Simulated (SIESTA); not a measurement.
**Energy of Ho along an even scaling of the cell**

System: Ho (Fm-3m, 1 atom in the cell).
Method: Kohn-Sham DFT of a periodic cell, PBE, PseudoDojo 3+ lanthanides (4f in the core), converted to PSML, spin-polarised (SIESTA 5.4.2).

The 7 runs differ only in the geometry, by an even scaling of the cell at fixed fractional positions. The structure derives from a Materials Project entry.

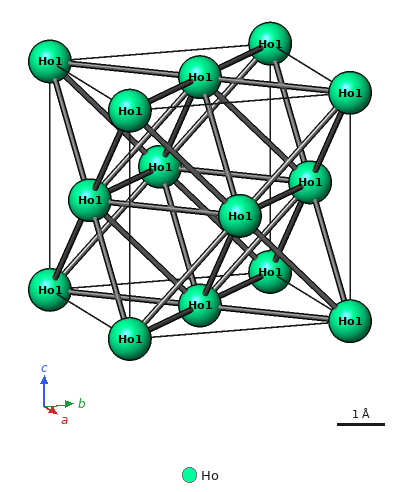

Figure 1. The structure of run 4 (ball-and-stick view of the cell 4 times as large as that of the calculation, set on its symmetry axes, seen slightly off an axis; atoms are numbered from 1 in the order of the input).

### Input of run 4
```
SystemName                      Ho
SystemLabel                     Ho
NumberOfSpecies                 1
NumberOfAtoms                   1
%block ChemicalSpeciesLabel
  1  67 Ho
%endblock ChemicalSpeciesLabel

LatticeConstant                 1.0 Ang
%block LatticeVectors
     0.0000000000     2.4942453452     2.4942453452
     2.4942453452     0.0000000000     2.4942453452
     2.4942453452     2.4942453452     0.0000000000
%endblock LatticeVectors
AtomicCoordinatesFormat         Fractional
%block AtomicCoordinatesAndAtomicSpecies
     0.0000000000     0.0000000000     0.0000000000  1  Ho
%endblock AtomicCoordinatesAndAtomicSpecies

%block kgrid.MonkhorstPack
    9   0   0  0.0
    0   9   0  0.0
    0   0   9  0.0
%endblock kgrid.MonkhorstPack
XC.Functional                   GGA
XC.Authors                      PBE
PAO.BasisSize                   DZP
PAO.EnergyShift                 0.002 Ry
Mesh.Cutoff                     800 Ry
Spin                            polarized
%block DM.InitSpin
    1   4.000
%endblock DM.InitSpin
OccupationFunction              FD
ElectronicTemperature           0.05 eV
MaxSCFIterations                200
SCF.MustConverge                false
SCF.Mixer.Method                Pulay
SCF.Mixer.Weight                0.1
SCF.Mixer.History               10
SCF.DM.Tolerance                5.0e-05
SCF.H.Tolerance                 1.0e-03 eV
WriteForces                     true
Charge.Mulliken                 end
%block SyntheticAtoms
  1
  6 6 5 5
  2.0 0.0 1.0 0.0
%endblock SyntheticAtoms
```

Command:
```bash
siesta Ho.fdf > Ho.out 2>&1
```

Run 6 differs from it as follows:
```diff
-     0.0000000000     2.4942453452     2.4942453452
-     2.4942453452     0.0000000000     2.4942453452
-     2.4942453452     2.4942453452     0.0000000000
+     0.0000000000     2.5270681269     2.5270681269
+     2.5270681269     0.0000000000     2.5270681269
+     2.5270681269     2.5270681269     0.0000000000
```

### Results, with one run withheld

```csv
run,volume per atom (Å³),"free energy per atom, from the lowest run given (meV)",pressure (GPa)
1,29.173,11.67,2.60
2,29.793,3.78,1.49
3,30.414,0.05,0.48
4,31.035,0.00,−0.44
5,31.655,3.55,−1.36
6,32.276,?,?
7,32.897,20.34,−2.91
```

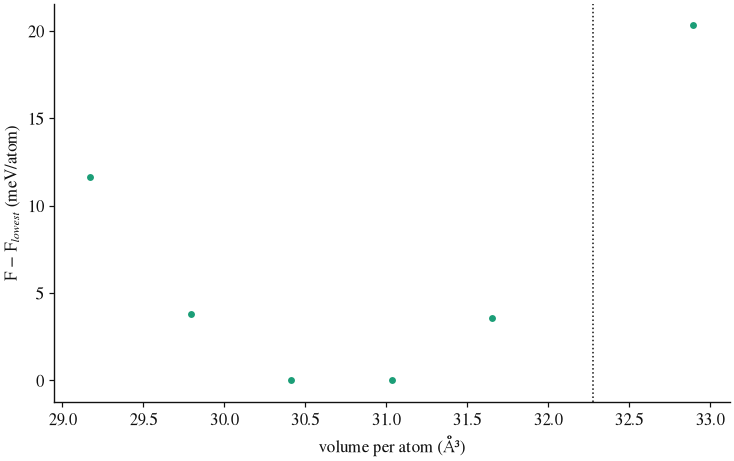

Figure 2. Free energy per atom of the runs given; the dotted line marks run 6.

Estimate the energy of run 6 from the others.

A cubic polynomial in V^(−2/3) (the Birch–Murnaghan form), fitted to the 6 runs given, misses them by at most 0.04 meV per atom. With x = V^(−2/3) − 0.10180 Å⁻², it reads F = −0.42547 − 280.93 x + 9.7579e+05 x² − 7.5607e+06 x³ (meV per atom). At run 6 it gives 10.40 meV per atom, and the run itself gives 10.47. The slope of the fit gives a pressure −dF/dV of −2.17 GPa there, and the run prints −2.18 GPa. The fit has its minimum at 30.722 Å³ per atom, where V d²F/dV² gives 46.9 GPa: the bulk modulus at this level, since symmetry fixes the shape and the positions.

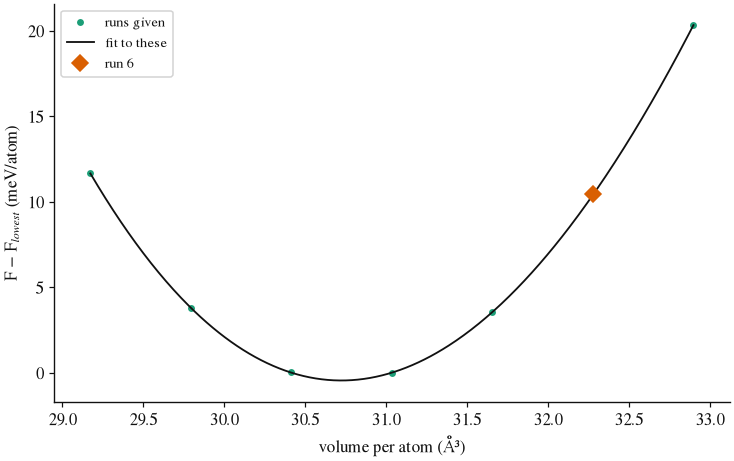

Figure 3. The fit and the withheld run.

### Some lines of the output (run 6)
```
[...]
outcell: Cell volume (Ang**3)        :     32.2761
stepf: Fermi-Dirac step function
siesta: Etot    =     -1200.978687
siesta: FreeEng =     -1200.991546
        iscf     Eharris(eV)        E_KS(eV)     FreeEng(eV)     dDmax    Ef(eV) dHmax(eV)
siesta: E_KS(eV) =            -1201.1478
siesta: E_KS - E_eggbox =     -1201.1478
siesta: Etot    =     -1201.147776
siesta: FreeEng =     -1201.161198
siesta:         Fermi =      -3.980389
siesta: Cell volume =         32.276085 Ang**3
    Orbital volume contribution        =           2.180548 eV
```

Notes: Points of doubt noted for this run: mulliken charges mean little with such far-reaching orbitals; trivalent lanthanide file without f moment. With a small basis of atomic orbitals these values can differ much from converged plane-wave results.

Run times: 7 timed runs behind this (PBE single point) took 93 s to 2.3 min of wall time each (median 1.9 min), on one thread of Arm Neoverse V1. The hosts were shared, so the times are rough.
